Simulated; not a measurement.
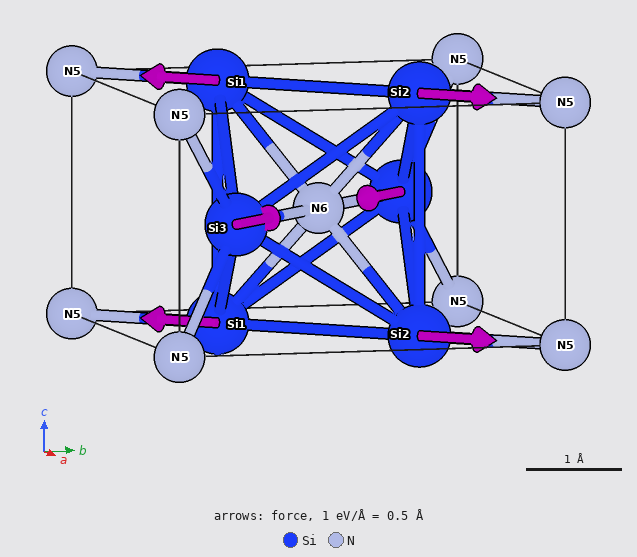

Starting geometry of solid Si$_{2}$N (a generated structure, set up in P4_2/mnm) (coarse preliminary run) with the computed forces as purple arrows. A ball-and-stick model of the cell of the calculation, seen slightly off an axis.

Case: Hf → Si on all its sites, cell and atoms relaxed.

Method: DFT PBE, scalar-relativistic, plane waves, PAW.

Input
```yaml
crystal:
  lattice:
    - [4.2149001088, 0.0, 0.0]
    - [0.0, 4.2149001088, 0.0]
    - [0.0, 0.0, 2.5690295974]
  atoms:
    - { symbol: Si, position: [0.2953028374, 0.2953028374, 0.0] }
    - { symbol: Si, position: [0.7046971626, 0.7046971626, 0.0] }
    - { symbol: Si, position: [0.7953028374, 0.2046971626, 0.5] }
    - { symbol: Si, position: [0.2046971626, 0.7953028374, 0.5] }
    - { symbol: "N", position: [0.0, 0.0, 0.0] }
    - { symbol: "N", position: [0.5, 0.5, 0.5] }
basis:
  ecutwfc: 420
kpoints:
  mp_grid: { grid: [6, 6, 8] }
hamiltonian:
  xc: pbe
scf:
  occupations: { method: gaussian, width: 0.1 }
output:
  forces: true
  stress: true
  eigenvalues: true
relax:
  adjacent_minimum: "off"
  f_tol: 0.05
  max_steps: 60
  cell: { stress_tol: 0.5 }
```

Launched with:
```bash
dft run input.yaml --threads 1 --pin off --max-ram 2560MiB --backend cpu --events-out ev --progress --plain --runs-dir out
```

> Is this structure relaxed? If not, where do the atoms go?

It isn't relaxed: the largest force vector, on Si atoms, is 1.89 eV/Å. Measured relative to the changing cell, the final displacements run against the starting forces (cosine between the two patterns −1.00). The largest moves relative to the cell, 0.56 Å, are those of Si1, Si2, Si3 and Si4. Si3 goes along [1 −1 0]. N stays in place. The drawn cell changes as follows: a = b 4.215 → 6.637 Å (+57.5 %), c 2.569 → 2.572 Å (+0.1 %); the volume changes by +148.3 %. Near-neighbour distances that change, for instance: Si1–Si2 3.029 → 5.090 Å, Si1–N5 1.760 → 3.331 Å, Si1–Si3 2.497 → 3.822 Å, Si1–Si2 (another image) 2.440 → 2.723 Å. Near contacts open: Si1–N5 (1.76 → 3.33 Å), Si1–Si3 (2.50 → 3.82 Å), Si1–Si4 (2.50 → 3.82 Å), Si2–N5 (1.76 → 3.33 Å). Among the angles between lasting bonds that change: Si1–N6–Si1 92.9° → 86.7°, Si1–N6–Si2 87.1° → 93.3°, N6–Si2–N6 92.9° → 86.7°. The space group stays P4_2/mnm (No. 136). After 20 accepted moves (25 points after the start) the energy has fallen by 1798 meV per atom. Largest force component: 1.3 eV/Å at the start, 0.011 eV/Å at the end. The pressure goes from 137.16 to 0.32 GPa. The line search rejected the trial steps at points 7, 11 of the run, counted from 0. The SCF was repeated 3 times at an unchanged geometry on a basis and grid sized afresh for the cell, which shifted the energy by 90.8 meV per atom at most.

Time and hardware: the PBE cell relaxation behind this (6 atoms in its input) took 78 s of wall time on one thread of Intel Xeon Platinum 8488C (Sapphire Rapids), with a peak memory of 0.45 GiB. The host was shared with other jobs. The program was a development build.
